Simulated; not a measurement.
# SiNi (P2_13): further runs

One crystal, SiNi, is run at these levels: PBEsol; tasks: single point.

Program: an electronic-structure code. These are calculated values, not measurements. Logs are shortened: lines on timing, memory, paths and dates and some standing lists are left out, and cuts for length are marked.

### Step 1. Starting point

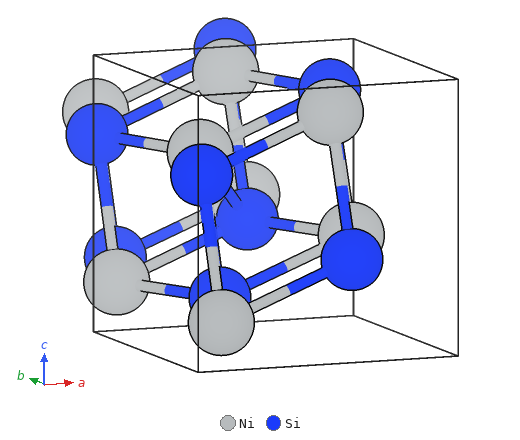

The structure, seen slightly off an axis (nickel light grey, silicon blue).

The cell is a database's computed one.

### Step 2. Single point, PBEsol, collinear spin, ferromagnetic start

File input.yaml:

```yaml
crystal:
  lattice:
    - [4.503694, 0.0, 0.0]
    - [0.0, 4.503694, 0.0]
    - [0.0, 0.0, 4.503694]
  atoms:
    - { symbol: Ni, position: [0.149504, 0.149504, 0.149504], spin: 1.25 }
    - { symbol: Ni, position: [0.649504, 0.350496, 0.850496], spin: 1.25 }
    - { symbol: Ni, position: [0.850496, 0.649504, 0.350496], spin: 1.25 }
    - { symbol: Ni, position: [0.350496, 0.850496, 0.649504], spin: 1.25 }
    - { symbol: Si, position: [0.84683, 0.84683, 0.84683] }
    - { symbol: Si, position: [0.34683, 0.65317, 0.15317] }
    - { symbol: Si, position: [0.15317, 0.34683, 0.65317] }
    - { symbol: Si, position: [0.65317, 0.15317, 0.34683] }
hamiltonian:
  xc: pbesol
  pseudopotentials: { kind: paw }
magnetization:
  spin_polarized: true
  initial_magnetization: 5.0
  spin_locking: { lock_magnetization: hard }
kpoints:
  mp_grid: { grid: [5, 5, 5] }
scf:
  occupations: { method: fermi_dirac, width: 0.05 }
  lower_state_search: "off"
output:
  forces: true
  stress: true
  eigenvalues: true
```

Potentials or basis: built-in PAW.

On the command line:

```sh
$ dft run input.yaml --threads 4 --pin off --max-ram 11264MiB --backend cpu --events-out ev --progress --plain --runs-dir out
```

Log:

```text
Warning: output.stress: scf.convergence.dr2_threshold = 1e-7 eV (the SCF's general default) is looser than the 8e-10 eV advised for a printed stress (1e-10 eV for each atom of the cell: 8). What an SCF threshold leaves in a stress goes as its square root, and in the free energy as the threshold itself, and one threshold admits the most on a small cell: of the crystals measured, under no hybrid functional and no lock of the moments, on runs that ended without the residual-converged pass, on stresses that held no estimate of that error, the worst erred by over 100 MPa in a component at 1e-7 eV an atom and by under 5 at 1e-10. Set scf.convergence.dr2_threshold to 8e-10 eV or tighter. The threshold is an SCF's pass mark: one that does not reach it within its budget of iterations ends unconverged, or closes short of it on a stop that the run arms, and scf.convergence.dr2_threshold's page says what that costs each kind of run
Warning: RAYON_NUM_THREADS=4 ignored (pool sized by the plan → 4); use --threads N
Engine: dft, x86_64-unknown-linux-gnu
Pseudopotentials: kind: paw
Pseudopotential: Ni, paw, valence charge 18, recommended cutoff 420 eV (normal), Ni.paw
Pseudopotential: Si, paw, valence charge 4, recommended cutoff 420 eV (normal), Si.paw
Functional definition: PBEsol
  exchange = pbesol_x
  correlation = pbesol_c
Crystal: 8 atoms, lattice volume = 91.350 Å³
Basis set: ecut = 420 eV, 1791 PW (Γ), exchange–correlation on 64×64×64 points (8 copies of the dense FFT grid, shifted against one another)
Bands: 56, of which v1, the nominal top of the filled ones, is band 44 counted from 1 (43 counted from 0)
Symmetry: 12 space group operations
Space group: P213 (ITA 198), of the structure as read, at distance tolerance 4.5e-5 Å
Magnetic group: BNS 198.9 (UNI 1511), of the structure as read, at distance tolerance 4.5e-5 Å
k-points: 11 of 125 (time reversal used)
Non-local potential: Ni, projectors of the file, l = 0: 3, l = 1: 2, l = 2: 3, l = 3: 1
Non-local potential: Si, projectors of the file, l = 0: 2, l = 1: 2, l = 2: 2
PAW form: soft (Blöchl's): semilocal exchange-correlation on the pseudo side does not see the compensation charge
PAW frozen core: Ni, regenerated for the run's functional, and the local potential with it (the file was generated under x = pbe(κ = 0.804, μ = 0.2195149727645171), c = pbe(β = 0.06672455060314922))
PAW frozen core: Si, regenerated for the run's functional, and the local potential with it (the file was generated under x = pbe(κ = 0.804, μ = 0.2195149727645171), c = pbe(β = 0.06672455060314922))
PAW one-centre angular grid: Ni, 590 points (default); XC on 64 Gauss nodes
PAW one-centre angular grid: Si, 110 points (default); XC on 64 Gauss nodes
Initial density: superposition of atomic densities (chi_scale 0.1, normalization cell)
Starting moments: Σ|m| = 5 μB on 4 of 8 sites
Initial wavefunctions: pseudopotential atomic-orbital guess
Functional: x = pbesol(κ = 0.804, μ = 0.12345679012345678), c = pbesol(β = 0.046)
SCF iter   1: F=—  HF=-25707.119754 eV  |F-HF|=—  |Δ(HF+E_count)|=         —  Δρ=6.00e-2 (↑1.21e-2 ↓6.00e-2)  dr2=3.72e0  dr2_m=7.50e-1  M=5.000 μB ∫|m|=5.000 μB  β_m=0.30  ethr=3.10e-3  ⟨swp⟩=7.2  Hψ=4757  notcnv=0  defer=4
preconditioner: auto → Kerker (q_TF=auto, 2.711 Å⁻¹)  [metal: Δε(μ)=0.064 eV  Ē_g=7.843 eV  σ=0.050 eV  W_gap=0.31  n_scr=26 (ndim 8)  ℏωp=29.1 eV  f_vac=0.000  D(μ)=4.64/eV (n_scr^D=32)]
spin=Collinear: Kerker preconditioning applied to the charge; magnetization (m = ρ↑ − ρ↓) channel mixes plain (no charge-response kernel on spin).
SCF iter   2: F=—  HF=-25706.870866 eV  |F-HF|=—  |Δ(HF+E_count)|=   2.49e-1  Δρ=2.39e-2 (↑2.02e-2 ↓2.39e-2)  dr2=7.69e-1  dr2_m=2.66e-1  M=5.000 μB ∫|m|=5.000 μB  β_m=0.39  ethr=3.10e-3  ⟨swp⟩=2.5  Hψ=1867  notcnv=0  defer=79
SCF iter   3: F=—  HF=-25706.799094 eV  |F-HF|=—  |Δ(HF+E_count)|=   7.18e-2  Δρ=2.69e-2 (↑6.09e-3 ↓2.69e-2)  dr2=8.87e-1  dr2_m=1.42e-1  M=5.000 μB ∫|m|=5.000 μB  β_m=0.41  ethr=8.74e-4  ⟨swp⟩=2.0  Hψ=1763  notcnv=0  defer=79
SCF iter   4: F=—  HF=-25706.651940 eV  |F-HF|=—  |Δ(HF+E_count)|=   1.47e-1  Δρ=3.80e-3 (↑3.37e-3 ↓3.80e-3)  dr2=2.58e-2  dr2_m=3.19e-4  M=5.000 μB ∫|m|=5.001 μB  β_m=0.71  ethr=8.74e-4  ⟨swp⟩=2.5  Hψ=1879  notcnv=0  defer=79
SCF iter   5: F=—  HF=-25706.651714 eV  |F-HF|=—  |Δ(HF+E_count)|=   2.25e-4  Δρ=2.28e-3 (↑7.83e-4 ↓2.28e-3)  dr2=5.25e-3  dr2_m=5.38e-4  M=5.000 μB ∫|m|=5.001 μB  β_m=0.77  ethr=2.93e-5  ⟨swp⟩=2.0  Hψ=2114  notcnv=0  defer=78
SCF iter   6: F=—  HF=-25706.650772 eV  |F-HF|=—  |Δ(HF+E_count)|=   9.43e-4  Δρ=3.06e-4 (↑3.06e-4 ↓1.92e-4)  dr2=1.31e-4  dr2_m=2.12e-5  M=5.000 μB ∫|m|=5.001 μB  β_m=0.89  ethr=5.96e-6  ⟨swp⟩=2.2  Hψ=1480  notcnv=0  defer=78
SCF iter   7: F=—  HF=-25706.650821 eV  |F-HF|=—  |Δ(HF+E_count)|=   4.92e-5  Δρ=2.49e-4 (↑2.49e-4 ↓1.48e-4)  dr2=9.66e-5  dr2_m=2.48e-6  M=5.000 μB ∫|m|=5.001 μB  β_m=0.94  ethr=1.49e-7  ⟨swp⟩=2.0  Hψ=2092  notcnv=0  defer=78
SCF iter   8: F=—  HF=-25706.650799 eV  |F-HF|=—  |Δ(HF+E_count)|=   2.18e-5  Δρ=7.55e-5 (↑2.91e-5 ↓7.55e-5)  dr2=6.54e-6  dr2_m=4.64e-7  M=5.000 μB ∫|m|=5.001 μB  β_m=0.97  ethr=1.10e-7  ⟨swp⟩=2.4  Hψ=1692  notcnv=0  defer=78
SCF iter   9: F=—  HF=-25706.650799 eV  |F-HF|=—  |Δ(HF+E_count)|=   2.32e-7  Δρ=2.19e-5 (↑1.07e-5 ↓2.19e-5)  dr2=6.65e-7  dr2_m=2.71e-8  M=5.000 μB ∫|m|=5.001 μB  β_m=0.99  ethr=7.43e-9  ⟨swp⟩=1.0  Hψ=1156  notcnv=0  defer=78
SCF iter  10: F=-25706.650799 eV  HF=-25706.650799 eV  |F-HF|=8.84e-10  |Δ(HF+E_count)|=   7.14e-8  Δρ=7.45e-7 (↑6.77e-7 ↓7.45e-7)  dr2=2.07e-9  dr2_m=1.25e-11  M=5.000 μB ∫|m|=5.001 μB  ethr=1.14e-10  ⟨swp⟩=9.7  Hψ=5145  notcnv=0
SCF 1 converged in 10 iterations: F = -25706.650799 eV  dr2 = 2.07e-9
SCF converged after 10 iterations
Stability checked in part: among states of this total moment the steps that led to this state did not find it unstable. No probe was made; neither looks for a lower state of another moment (fixed_total_moment; see scf.lower_state_search)
Magnetization: 5.0000 μB (46.5000 up, 41.5000 down)
Absolute magnetization: 5.0006 μB (∫|ρ↑−ρ↓|, with the PAW one-centre terms)
Spin contamination: 0.0109 ħ² per cell (⟨S²⟩ above its minimum at these occupations)
Per-site moments (μB) at R_I (Å): [(0.8359050461051023, 0.973931856589587), (0.8359050461051022, 0.973931856589587), (0.8359050461051022, 0.973931856589587), (0.8359050461051013, 0.973931856589587), (0.2128452581418545, 0.973931856589587), (0.21284525814185437, 0.973931856589587), (0.2128452581418551, 0.973931856589587), (0.21284525814185473, 0.973931856589587)]
Free energy (F): -25706.650799 eV
Harris-Foulkes:  -25706.650799 eV  (|F-HF|=8.84e-10)
Internal energy: -25706.603484 eV  (E = F + TS)
E sigma→0 (E₀):  -25706.627142 eV
Entropy (-TS):   -0.047315 eV (-5.914 meV/atom)
Fermi energy:    16.034955 (↑ 17.321019, ↓ 14.748892) eV
--- Per-component energies (eV) ---
  E_band       = -1209.449403
  E_kinetic    = 1313.616204
  E_local      = -17294.285962  (includes V_loc(G=0)·N_el)
  E_nonlocal   = 2648.893456
  E_hartree    = 7433.372794
  E_xc         = -567.701255
  E_vxc        = -639.202154  (∫ρ·V_xc dr)
  E_paw        = -8376.145471  (= ΣΔE_a)
  E_vpaw       = -2105.219154  (= ΣTr[D̂ρ^β])
  E_aug_tail   = 0.002156  (compensation charges beyond the density's cutoff)
  E_ewald      = -10865.270803
  E_core_change = 0.915398  (= ΣΔE_core)
  E_smearing   = -0.047315  (= −TS)
  E_closure    = -0.000000  (closes the sum)
  Σ components = -25706.650799   (vs F -25706.650799, Δ=0.00e0)
--- Forces (eV/Å), atoms counted from 1 ---
  atom   1  Ni    -0.11106558    -0.11106558    -0.11106558
  atom   2  Ni    -0.11106558     0.11106558     0.11106558
  atom   3  Ni     0.11106558    -0.11106558     0.11106558
  atom   4  Ni     0.11106558     0.11106558    -0.11106558
  atom   5  Si    -0.07150504    -0.07150504    -0.07150504
  atom   6  Si    -0.07150504     0.07150504     0.07150504
  atom   7  Si     0.07150504    -0.07150504     0.07150504
  atom   8  Si     0.07150504     0.07150504    -0.07150504
  max |Σ_I F_I| component: 1.53e-16 eV/Å
--- Stress (GPa, compression-positive) ---
        5.525805       0.000000      -0.000000
        0.000000       5.525805      -0.000000
       -0.000000       0.000000       5.525805
  P = ⅓ Tr σ = 5.5258 GPa (55.258 kbar)
--- Band table (eV; the first three rows and the last of 22) ---
  k-point 0 ↑: bands = ["-88.4047", "-88.3998", "-88.3998", "-88.3998", "-49.0436", "-49.0436", "-49.0436", "-49.0249", "-48.9057", "-48.9057", "-48.9057", "-48.8878", "-48.8878", "-48.8808", "-48.8808", "-48.8808", "1.9883", "7.3615", "7.3615", "7.3615", "9.7993", "9.7993", "9.7993", "11.2242", "11.2242", "11.2242", "11.7222", "11.7344", "11.7344", "11.9382", "11.9382", "11.9382", "12.4443", "12.4443", "12.4443", "13.3620", "13.3620", "13.3620", "13.3925", "13.3925", "14.0238", "14.0238", "14.0238", "16.9420", "16.9420", "16.9420", "17.2991", "17.2991", "17.9793", "17.9793", "17.9793", "19.4951", "20.5868", "20.5868", "20.5868", "23.4624"]
  k-point 1 ↑: bands = ["-88.4043", "-88.4008", "-88.3997", "-88.3993", "-49.0458", "-49.0441", "-49.0397", "-49.0262", "-48.9099", "-48.9074", "-48.8996", "-48.8875", "-48.8861", "-48.8824", "-48.8823", "-48.8801", "2.2745", "6.0209", "7.5448", "8.1301", "9.3301", "9.9319", "10.4335", "10.6665", "10.8566", "11.5466", "11.7655", "11.7777", "11.8825", "11.9312", "12.0099", "12.0204", "12.3477", "12.4255", "12.6638", "13.1176", "13.1996", "13.3312", "13.4281", "13.4736", "13.9160", "13.9163", "14.8340", "15.9725", "16.0789", "16.2980", "16.6831", "17.9034", "18.3917", "18.3969", "19.1026", "19.7656", "20.3785", "21.6620", "21.7454", "21.9737"]
  k-point 2 ↑: bands = ["-88.4034", "-88.4021", "-88.3994", "-88.3992", "-49.0461", "-49.0453", "-49.0347", "-49.0298", "-48.9114", "-48.9102", "-48.8929", "-48.8874", "-48.8854", "-48.8843", "-48.8830", "-48.8807", "3.1133", "4.4304", "8.0388", "8.5072", "9.3377", "9.8481", "10.1518", "10.4945", "11.2377", "11.2383", "11.6630", "11.7978", "11.9342", "11.9396", "12.1223", "12.1585", "12.4132", "12.5076", "12.6688", "12.7608", "13.1630", "13.2291", "13.3829", "13.5068", "13.6867", "13.8516", "15.0541", "15.3117", "15.5933", "15.6321", "17.9439", "18.5872", "18.8244", "18.9835", "19.4117", "19.9465", "20.3411", "20.6023", "20.7582", "22.4117"]
  k-point 10 ↓: bands = ["-87.4127", "-87.4124", "-87.4113", "-87.4111", "-48.0564", "-48.0555", "-48.0517", "-48.0505", "-47.9573", "-47.9559", "-47.9509", "-47.9492", "-47.9305", "-47.9301", "-47.9278", "-47.9275", "5.5314", "6.1808", "6.7350", "7.2415", "8.3580", "8.8515", "9.5642", "10.0181", "12.1514", "12.2909", "12.3235", "12.4968", "12.5330", "12.7140", "12.7508", "12.7777", "13.5161", "13.6248", "13.6900", "13.6915", "13.7183", "13.8386", "13.8847", "13.9536", "14.5831", "14.6615", "14.9631", "15.1032", "18.9436", "19.7837", "19.9105", "20.4988", "20.5895", "20.8904", "21.3282", "21.6893", "21.7474", "22.4319", "23.0529", "23.2027"]
```

It took 1.1 s on 4 threads of AMD EPYC 9R45 (Zen 5), shared host; peak memory 0.46 GiB.

What came out:

```
Free energy     : -25706.6508 eV
Pressure        : 5.5 GPa
Largest force   : 0.192 eV/Å
Net moment      : 5.00 μB per cell
Absolute moment : 5.00 μB per cell
Site moments    : Ni +0.84; Si +0.21 μB
```

Forces in eV/Å, atoms in the order of the input:
```
Ni  -0.111 -0.111 -0.111
Ni  -0.111  0.111  0.111
Ni   0.111 -0.111  0.111
Ni   0.111  0.111 -0.111
Si  -0.072 -0.072 -0.072
Si  -0.072  0.072  0.072
Si   0.072 -0.072  0.072
Si   0.072  0.072 -0.072
```

Caveat: the total moment is fixed, so each spin has its own Fermi level; the PAW data sets come from PBE, with cores solved anew for the run's functional, which leaves a small shift of forces and pressure; the thresholds are loose for stress.

### Step 3. Single point, PBEsol, collinear spin, ferromagnetic start

File input.yaml:

```yaml
crystal:
  lattice:
    - [4.503694, 0.0, 0.0]
    - [0.0, 4.503694, 0.0]
    - [0.0, 0.0, 4.503694]
  atoms:
    - { symbol: Ni, position: [0.149504, 0.149504, 0.149504], spin: 1.5 }
    - { symbol: Ni, position: [0.649504, 0.350496, 0.850496], spin: 1.5 }
    - { symbol: Ni, position: [0.850496, 0.649504, 0.350496], spin: 1.5 }
    - { symbol: Ni, position: [0.350496, 0.850496, 0.649504], spin: 1.5 }
    - { symbol: Si, position: [0.84683, 0.84683, 0.84683] }
    - { symbol: Si, position: [0.34683, 0.65317, 0.15317] }
    - { symbol: Si, position: [0.15317, 0.34683, 0.65317] }
    - { symbol: Si, position: [0.65317, 0.15317, 0.34683] }
hamiltonian:
  xc: pbesol
  pseudopotentials: { kind: paw }
magnetization:
  spin_polarized: true
  initial_magnetization: 6.0
  spin_locking: { lock_magnetization: hard }
kpoints:
  mp_grid: { grid: [5, 5, 5] }
scf:
  occupations: { method: fermi_dirac, width: 0.05 }
  lower_state_search: "off"
output:
  forces: true
  stress: true
  eigenvalues: true
```

Potentials or basis: built-in PAW.

On the command line:

```sh
$ dft run input.yaml --threads 4 --pin off --max-ram 11264MiB --backend cpu --events-out ev --progress --plain --runs-dir out
```

It took 1.2 s on 4 threads of AMD EPYC 9R45 (Zen 5), shared host; peak memory 0.47 GiB.

The run converged. Its results:

```
Free energy     : -25705.2285 eV
Pressure        : 9.1 GPa
Largest force   : 0.221 eV/Å
Net moment      : 6.00 μB per cell
Absolute moment : 6.00 μB per cell
Site moments    : Ni +0.98; Si +0.26 μB
```

Forces on the atoms (eV/Å):
```
Ni  -0.128 -0.128 -0.128
Ni  -0.128  0.128  0.128
Ni   0.128 -0.128  0.128
Ni   0.128  0.128 -0.128
Si  -0.087 -0.087 -0.087
Si  -0.087  0.087  0.087
Si   0.087 -0.087  0.087
Si   0.087  0.087 -0.087
```

Caveat: the total moment is fixed, so each spin has its own Fermi level; the PAW data sets come from PBE, with cores solved anew for the run's functional, which leaves a small shift of forces and pressure; the thresholds are loose for stress.

### Step 4. Single point, PBEsol, collinear spin, ferromagnetic start

File input.yaml:

```yaml
crystal:
  lattice:
    - [4.503694, 0.0, 0.0]
    - [0.0, 4.503694, 0.0]
    - [0.0, 0.0, 4.503694]
  atoms:
    - { symbol: Ni, position: [0.149504, 0.149504, 0.149504], spin: 2.0 }
    - { symbol: Ni, position: [0.649504, 0.350496, 0.850496], spin: 2.0 }
    - { symbol: Ni, position: [0.850496, 0.649504, 0.350496], spin: 2.0 }
    - { symbol: Ni, position: [0.350496, 0.850496, 0.649504], spin: 2.0 }
    - { symbol: Si, position: [0.84683, 0.84683, 0.84683] }
    - { symbol: Si, position: [0.34683, 0.65317, 0.15317] }
    - { symbol: Si, position: [0.15317, 0.34683, 0.65317] }
    - { symbol: Si, position: [0.65317, 0.15317, 0.34683] }
hamiltonian:
  xc: pbesol
  pseudopotentials: { kind: paw }
magnetization:
  spin_polarized: true
  initial_magnetization: 8.0
  spin_locking: { lock_magnetization: hard }
kpoints:
  mp_grid: { grid: [5, 5, 5] }
scf:
  occupations: { method: fermi_dirac, width: 0.05 }
  lower_state_search: "off"
output:
  forces: true
  stress: true
  eigenvalues: true
```

On the command line:

```sh
$ dft run input.yaml --threads 4 --pin off --max-ram 11264MiB --backend cpu --events-out ev --progress --plain --runs-dir out
```

Wall time 1.2 s (4 threads of AMD EPYC 9R45 (Zen 5), shared host); peak memory 0.47 GiB.

It converged, with:

```
Free energy     : -25701.7870 eV
Pressure        : 16.7 GPa
Largest force   : 0.225 eV/Å
Net moment      : 8.00 μB per cell
Absolute moment : 8.00 μB per cell
Site moments    : Ni +1.25; Si +0.36 μB
```

Forces on the atoms (eV/Å):
```
Ni  -0.130 -0.130 -0.130
Ni  -0.130  0.130  0.130
Ni   0.130 -0.130  0.130
Ni   0.130  0.130 -0.130
Si  -0.114 -0.114 -0.114
Si  -0.114  0.114  0.114
Si   0.114 -0.114  0.114
Si   0.114  0.114 -0.114
```

Caveat: the total moment is fixed, so each spin has its own Fermi level; the PAW data sets come from PBE, with cores solved anew for the run's functional, which leaves a small shift of forces and pressure; the thresholds are loose for stress.

### Step 5. Summary

```tsv
fixed moment (μB)	pressure (GPa)	moment (μB)	largest force (eV/Å)
5.0	5.5	5.00	0.19
6.0	9.1	6.00	0.22
8.0	16.7	8.00	0.23
```

Alike in all rows: task single point; level PBEsol; potentials or basis built-in PAW; spin collinear, ferromagnetic start; cell as given; k mesh 5 × 5 × 5; cutoff (eV) 420; smearing fermi-dirac 0.05 eV.

Caveats: the total moment is fixed, so each spin has its own Fermi level; the PAW data sets come from PBE, with cores solved anew for the run's functional, which leaves a small shift of forces and pressure; the thresholds are loose for stress.

Total energies depend on the potentials used, so only differences within one code and one set of settings carry meaning.
